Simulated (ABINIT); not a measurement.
## G0W0 calculation of ScF3 (part 2 of 4)

ScF3 (4 atoms in the cell); Kohn-Sham DFT of a periodic cell, LDA, PseudoDojo NC SR LDA v0.4 stringent, G0W0, no spin polarisation (ABINIT 10.8.3); cutoff 979.61 eV, 4×4×4 k-mesh, fixed occupations. The structure derives from an entry of the Crystallography Open Database.

Geometry of the input (Å; fractional positions):
```
4.0125  0.0000  0.0000
0.0000  4.0125  0.0000
0.0000  0.0000  4.0125
Sc 0.0000  0.0000  0.0000
F  0.0000  0.0000  0.5000
F  0.0000  0.5000  0.0000
F  0.5000  0.0000  0.0000
```

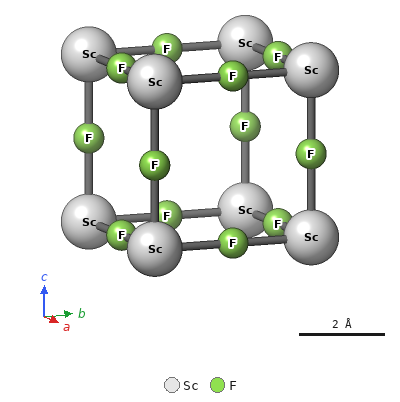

*The input geometry (ball-and-stick view of the cell of the calculation, seen slightly off an axis).*

### Output, continued
```
--- !ResultsGS
iteration_state: {dtset: 1, }
comment   : Summary of ground state results
lattice_vectors:
- [  7.5824316,   0.0000000,   0.0000000, ]
- [  0.0000000,   7.5824316,   0.0000000, ]
- [  0.0000000,   0.0000000,   7.5824316, ]
lattice_lengths: [   7.58243,    7.58243,    7.58243, ]
lattice_angles: [ 90.000,  90.000,  90.000, ] # degrees, (23, 13, 12)
lattice_volume:   4.3593878E+02
convergence: {deltae: -5.286E-12, res2:  5.338E-13, residm:  9.192E-17, diffor: null, }
etotal    :  -1.22420903E+02
entropy   :   0.00000000E+00
fermie    :  -8.77075046E-02
cartesian_stress_tensor: # hartree/bohr^3
- [  1.49220598E-04,   0.00000000E+00,   0.00000000E+00, ]
- [  0.00000000E+00,   1.49220598E-04,   0.00000000E+00, ]
- [  0.00000000E+00,   0.00000000E+00,   1.49220598E-04, ]
pressure_GPa:  -4.3902E+00
xred      :
- [  0.0000E+00,   0.0000E+00,   0.0000E+00, Sc]
- [  0.0000E+00,   0.0000E+00,   5.0000E-01,  F]
- [  0.0000E+00,   5.0000E-01,   0.0000E+00,  F]
- [  5.0000E-01,   0.0000E+00,   0.0000E+00,  F]
cartesian_forces: # hartree/bohr
- [ -0.00000000E+00,  -0.00000000E+00,  -0.00000000E+00, ]
- [ -0.00000000E+00,  -0.00000000E+00,  -0.00000000E+00, ]
- [ -0.00000000E+00,  -0.00000000E+00,  -0.00000000E+00, ]
- [ -0.00000000E+00,  -0.00000000E+00,  -0.00000000E+00, ]
force_length_stats: {min:   0.00000000E+00, max:   0.00000000E+00, mean:   0.00000000E+00, }
...

 Integrated electronic density in atomic spheres:
 ------------------------------------------------
 Atom  Sphere_radius  Integrated_density
    1        2.00000          8.34893850
    2        2.00000          7.06972129
    3        2.00000          7.06972129
    4        2.00000          7.06972129
================================================================================

 ----iterations are completed or convergence reached----

 Mean square residual over all n,k,spin=   34.638E-18; max=  91.924E-18
 reduced coordinates (array xred) for    4 atoms
       0.000000000000      0.000000000000      0.000000000000
       0.000000000000      0.000000000000      0.500000000000
       0.000000000000      0.500000000000      0.000000000000
       0.500000000000      0.000000000000      0.000000000000
 rms dE/dt=  0.0000E+00; max dE/dt=  0.0000E+00; dE/dt below (all hartree)
    1       0.000000000000      0.000000000000      0.000000000000
    2       0.000000000000      0.000000000000      0.000000000000
    3       0.000000000000      0.000000000000      0.000000000000
    4       0.000000000000      0.000000000000      0.000000000000

 cartesian coordinates (angstrom) at end:
    1      0.00000000000000     0.00000000000000     0.00000000000000
    2      0.00000000000000     0.00000000000000     2.00622500000000
    3      0.00000000000000     2.00622500000000     0.00000000000000
    4      2.00622500000000     0.00000000000000     0.00000000000000

 cartesian forces (hartree/bohr) at end:
    1     -0.00000000000000    -0.00000000000000    -0.00000000000000
    2     -0.00000000000000    -0.00000000000000    -0.00000000000000
    3     -0.00000000000000    -0.00000000000000    -0.00000000000000
    4     -0.00000000000000    -0.00000000000000    -0.00000000000000
 frms,max,avg= 0.0000000E+00 0.0000000E+00   0.000E+00  0.000E+00  0.000E+00 h/b

 cartesian forces (eV/Angstrom) at end:
    1     -0.00000000000000    -0.00000000000000    -0.00000000000000
    2     -0.00000000000000    -0.00000000000000    -0.00000000000000
    3     -0.00000000000000    -0.00000000000000    -0.00000000000000
    4     -0.00000000000000    -0.00000000000000    -0.00000000000000
 frms,max,avg= 0.0000000E+00 0.0000000E+00   0.000E+00  0.000E+00  0.000E+00 e/A
 length scales=  7.582431593899  7.582431593899  7.582431593899 bohr
              =  4.012450000000  4.012450000000  4.012450000000 angstroms
 Fermi (or HOMO) energy (hartree) =  -0.08771   Average Vxc (hartree)=  -0.32777
 Eigenvalues (hartree) for nkpt=  10  k points:
 kpt#   1, nband= 16, wtk=  0.01563, kpt=  0.0000  0.0000  0.0000 (reduced coord)
  -1.75443   -0.98156   -0.98156   -0.98156   -0.80812   -0.79795   -0.79795   -0.15228
  -0.15228   -0.15228   -0.10919   -0.10919   -0.10919   -0.10787   -0.10787   -0.10787
 prteigrs : prtvol=0 or 1, do not print more k-points.

--- !EnergyTerms
iteration_state     : {dtset: 1, }
comment             : Components of total free energy in Hartree
kinetic             :  6.58132118081001E+01
hartree             :  4.58609898676097E+01
xc                  : -2.42290460451002E+01
Ewald energy        : -6.43578361090907E+01
psp_core            :  2.09192136584192E+00
local_psp           : -1.41812777819549E+02
non_local_psp       : -5.78736643932967E+00
total_energy        : -1.22420903371518E+02
total_energy_eV     : -3.33124248622430E+03
band_energy         : -1.66738526232410E+01
...

 Cartesian components of stress tensor (hartree/bohr^3)
  sigma(1 1)=  1.49220598E-04  sigma(3 2)=  0.00000000E+00
  sigma(2 2)=  1.49220598E-04  sigma(3 1)=  0.00000000E+00
  sigma(3 3)=  1.49220598E-04  sigma(2 1)=  0.00000000E+00

-Cartesian components of stress tensor (GPa)         [Pressure= -4.3902E+00 GPa]
- sigma(1 1)=  4.39022156E+00  sigma(3 2)=  0.00000000E+00
- sigma(2 2)=  4.39022156E+00  sigma(3 1)=  0.00000000E+00
- sigma(3 3)=  4.39022156E+00  sigma(2 1)=  0.00000000E+00

================================================================================
== DATASET  2 ==================================================================

--- !DatasetInfo
iteration_state: {dtset: 2, }
dimensions: {natom: 4, nkpt: 10, mband: 221, nsppol: 1, nspinor: 1, nspden: 1, mpw: 4632, }
cutoff_energies: {ecut:  36.0, pawecutdg:  -1.0, }
electrons: {nelect:   3.20000000E+01, charge:   0.00000000E+00, occopt:   1.00000000E+00, tsmear:   1.00000000E-02, }
meta: {optdriver: 0, ionmov: 0, optcell: 0, iscf: -2, paral_kgb: 0, }
...

 mkfilename : getden/=0, take file _DEN from output of DATASET   1.

 Exchange-correlation functional for the present dataset will be:
  LDA: Perdew-Wang 92 LSD fit to Ceperley-Alder data - ixc=7
  J.P.Perdew and Y.Wang, PRB 45, 13244 (1992)

 Real(R)+Recip(G) space primitive vectors, cartesian coordinates (Bohr,Bohr^-1):
 R(1)=  7.5824316  0.0000000  0.0000000  G(1)=  0.1318838  0.0000000  0.0000000
 R(2)=  0.0000000  7.5824316  0.0000000  G(2)=  0.0000000  0.1318838  0.0000000
 R(3)=  0.0000000  0.0000000  7.5824316  G(3)=  0.0000000  0.0000000  0.1318838
 Unit cell volume ucvol=  4.3593878E+02 bohr^3
 Angles (23,13,12)=  9.00000000E+01  9.00000000E+01  9.00000000E+01 degrees

 getcut: wavevector=  0.0000  0.0000  0.0000  ngfft=  45  45  45
         ecut(hartree)=     36.000   => boxcut(ratio)=   2.14846
--------------------------------------------------------------------------------

================================================================================
 Non-SCF case, kpt    1 (  0.00000  0.00000  0.00000), residuals and eigenvalues=
  4.09E-13  1.44E-13  3.58E-14  1.03E-13  8.27E-13  1.33E-13  7.44E-13  8.74E-14
  4.93E-14  4.18E-14  6.52E-14  3.57E-13  1.46E-13  5.40E-14  8.71E-13  1.59E-13
  1.53E-13  8.57E-14  4.27E-14  1.81E-13  3.83E-13  2.79E-13  8.04E-13  2.74E-13
  1.99E-13  2.98E-13  1.90E-13  4.75E-13  5.55E-13  6.01E-14  5.30E-13  6.39E-13
  5.02E-13  2.74E-13  5.49E-13  5.33E-13  5.04E-13  7.69E-13  7.12E-13  3.61E-13
  1.13E-13  8.04E-14  5.27E-13  3.99E-13  6.34E-13  2.84E-13  1.39E-13  3.49E-13
  6.36E-14  3.97E-13  5.25E-13  1.87E-13  3.70E-14  5.52E-14  2.90E-13  3.19E-13
  3.22E-14  2.71E-13  7.77E-13  5.40E-13  9.86E-14  9.40E-13  7.39E-13  1.17E-13
  6.98E-14  1.57E-13  3.42E-13  5.60E-13  2.09E-13  5.12E-13  5.43E-13  3.16E-14
  4.15E-14  2.52E-13  1.50E-13  1.41E-13  5.46E-14  3.70E-14  6.91E-14  9.55E-13
  9.76E-13  5.83E-13  1.53E-13  4.50E-13  2.47E-13  3.98E-14  3.99E-13  4.82E-13
  7.65E-13  2.66E-13  1.33E-13  3.27E-13  6.12E-14  8.52E-14  7.45E-14  7.46E-14
  2.33E-13  1.92E-13  2.29E-13  1.63E-13  1.79E-13  9.02E-14  2.87E-13  5.34E-13
  2.09E-13  2.10E-13  3.24E-13  2.45E-13  4.76E-13  1.50E-13  1.50E-13  1.56E-13
  6.53E-13  4.87E-13  4.53E-13  3.46E-13  1.61E-13  5.20E-13  5.21E-13  6.81E-13
  1.08E-13  2.06E-13  3.54E-14  1.41E-13  2.28E-13  2.73E-14  3.58E-13  3.89E-13
  5.43E-13  6.47E-13  1.67E-13  4.60E-13  9.39E-13  4.76E-13  1.87E-13  1.68E-13
  2.21E-13  4.19E-13  3.45E-13  4.04E-13  7.83E-13  4.11E-13  3.04E-13  6.47E-13
  4.33E-13  5.59E-13  4.99E-13  4.08E-13  4.05E-13  7.48E-13  4.77E-13  5.72E-13
  5.92E-13  4.57E-13  5.41E-13  8.76E-13  4.54E-13  5.21E-13  8.58E-13  4.39E-13
  4.90E-13  4.41E-13  2.06E-13  4.62E-13  7.70E-13  7.46E-13  2.52E-13  6.75E-13
  2.98E-13  5.87E-13  2.89E-13  6.94E-13  2.63E-13  2.34E-13  9.65E-13  4.68E-13
  2.29E-13  2.55E-13  2.53E-13  2.81E-13  4.05E-13  3.54E-13  3.25E-13  6.33E-13
  3.00E-13  5.18E-13  7.73E-13  9.67E-13  3.80E-13  4.33E-13  5.10E-13  6.90E-13
  3.50E-13  6.30E-13  8.49E-13  4.82E-13  8.35E-13  5.85E-13  5.42E-13  7.61E-13
  5.28E-13  8.79E-13  6.31E-13  9.99E-13  1.02E-11  6.99E-12  1.05E-10  2.49E-10
  2.44E-10  4.03E-09  8.26E-09  7.81E-09  1.12E-08  3.92E-08  2.68E-08  9.98E-08
  4.38E-07  1.25E-05  1.42E-04  2.78E-04  1.55E-05
 -1.7544E+00 -9.8156E-01 -9.8156E-01 -9.8156E-01 -8.0812E-01 -7.9795E-01
 -7.9795E-01 -1.5228E-01 -1.5228E-01 -1.5228E-01 -1.0919E-01 -1.0919E-01
 -1.0919E-01 -1.0787E-01 -1.0787E-01 -1.0787E-01  1.4153E-01  1.4153E-01
  1.4153E-01  1.9378E-01  2.0653E-01  2.0653E-01  4.9729E-01  4.9729E-01
  5.2912E-01  5.2912E-01  5.2912E-01  5.5010E-01  7.1111E-01  7.1111E-01
  7.1111E-01  8.5228E-01  8.5228E-01  8.5228E-01  8.6705E-01  8.6705E-01
  8.6705E-01  8.7642E-01  9.1470E-01  9.7977E-01  9.7977E-01  9.7977E-01
  1.2078E+00  1.2078E+00  1.2454E+00  1.2454E+00  1.2454E+00  1.3062E+00
  1.3062E+00  1.4327E+00  1.4327E+00  1.4327E+00  1.4354E+00  1.4559E+00
  1.4559E+00  1.4559E+00  1.4688E+00  1.4690E+00  1.4690E+00  1.4690E+00
  1.6095E+00  1.6095E+00  1.6736E+00  1.6736E+00  1.6736E+00  1.7562E+00
  1.7562E+00  1.7562E+00  1.7991E+00  1.7991E+00  1.7991E+00  1.8109E+00
  1.8223E+00  1.8619E+00  1.8619E+00  1.8619E+00  1.9006E+00  1.9006E+00
  1.9006E+00  1.9131E+00  1.9131E+00  1.9488E+00  1.9488E+00  1.9488E+00
  1.9547E+00  1.9547E+00  2.0117E+00  2.0117E+00  2.0117E+00  2.0508E+00
  2.0508E+00  2.0508E+00  2.2002E+00  2.2002E+00  2.2002E+00  2.2717E+00
  2.4302E+00  2.4302E+00  2.4743E+00  2.4830E+00  2.4830E+00  2.4830E+00
  2.5050E+00  2.5050E+00  2.5050E+00  2.5187E+00  2.5187E+00  2.5187E+00
  2.7424E+00  2.7957E+00  2.7957E+00  2.8173E+00  2.8173E+00  2.8173E+00
  2.8301E+00  2.8301E+00  2.8301E+00  2.8884E+00  2.8884E+00  2.8884E+00
  2.9187E+00  2.9187E+00  2.9187E+00  2.9202E+00  2.9202E+00  2.9247E+00
  2.9364E+00  2.9364E+00  2.9364E+00  2.9581E+00  2.9581E+00  3.0074E+00
  3.0074E+00  3.0074E+00  3.0936E+00  3.1014E+00  3.1263E+00  3.1263E+00
  3.1263E+00  3.1635E+00  3.1635E+00  3.1635E+00  3.1672E+00  3.1672E+00
  3.1674E+00  3.1674E+00  3.1674E+00  3.2589E+00  3.2589E+00  3.2589E+00
  3.3817E+00  3.3817E+00  3.3838E+00  3.3838E+00  3.3838E+00  3.4102E+00
  3.4102E+00  3.4102E+00  3.5482E+00  3.5596E+00  3.5596E+00  3.5596E+00
  3.5646E+00  3.5928E+00  3.5928E+00  3.5949E+00  3.5949E+00  3.5949E+00
  3.6038E+00  3.6038E+00  3.6038E+00  3.6249E+00  3.6249E+00  3.6249E+00
  3.6426E+00  3.6426E+00  3.6426E+00  3.6542E+00  3.6542E+00  3.6542E+00
  3.6569E+00  3.6569E+00  3.7098E+00  3.7098E+00  3.7098E+00  3.8361E+00
  3.9125E+00  3.9213E+00  3.9213E+00  3.9213E+00  3.9820E+00  3.9820E+00
  3.9820E+00  4.0433E+00  4.0433E+00  4.0433E+00  4.0601E+00  4.0601E+00
  4.0601E+00  4.0771E+00  4.0771E+00  4.0986E+00  4.1328E+00  4.1392E+00
  4.1392E+00  4.1392E+00  4.2001E+00  4.2001E+00  4.2913E+00  4.2913E+00
  4.2913E+00  4.3040E+00  4.3040E+00  4.3040E+00  4.3484E+00  4.3484E+00
  4.3484E+00  4.4259E+00  4.4962E+00  4.5002E+00  4.5053E+00
 prteigrs : prtvol=0 or 1, do not print more k-points.

--- !ResultsGS
iteration_state: {dtset: 2, }
comment   : Summary of ground state results
lattice_vectors:
- [  7.5824316,   0.0000000,   0.0000000, ]
- [  0.0000000,   7.5824316,   0.0000000, ]
- [  0.0000000,   0.0000000,   7.5824316, ]
lattice_lengths: [   7.58243,    7.58243,    7.58243, ]
lattice_angles: [ 90.000,  90.000,  90.000, ] # degrees, (23, 13, 12)
lattice_volume:   4.3593878E+02
convergence: {deltae:  0.000E+00, res2:  0.000E+00, residm:  9.990E-13, diffor:  0.000E+00, }
etotal    :  -1.22420903E+02
entropy   :   0.00000000E+00
fermie    :  -8.77075046E-02
cartesian_stress_tensor: null
pressure_GPa: null
xred      :
- [  0.0000E+00,   0.0000E+00,   0.0000E+00, Sc]
- [  0.0000E+00,   0.0000E+00,   5.0000E-01,  F]
- [  0.0000E+00,   5.0000E-01,   0.0000E+00,  F]
- [  5.0000E-01,   0.0000E+00,   0.0000E+00,  F]
cartesian_forces: null
force_length_stats: {min: null, max: null, mean: null, }
...

 Integrated electronic density in atomic spheres:
 ------------------------------------------------
 Atom  Sphere_radius  Integrated_density
    1        2.00000          8.34893850
    2        2.00000          7.06972129
    3        2.00000          7.06972129
    4        2.00000          7.06972129
================================================================================

 ----iterations are completed or convergence reached----

 Mean square residual over all n,k,spin=   37.634E-14; max=  99.900E-14
 reduced coordinates (array xred) for    4 atoms
       0.000000000000      0.000000000000      0.000000000000
       0.000000000000      0.000000000000      0.500000000000
       0.000000000000      0.500000000000      0.000000000000
       0.500000000000      0.000000000000      0.000000000000
```

The ABINIT run behind this (4 atoms in its input) needed 24 min of wall time on 4 MPI ranks of Intel Xeon 6975P-C (Granite Rapids). Command: `mpirun --bind-to none -np 4 abinit run.abi > log 2>&1`. The host was shared with other jobs.
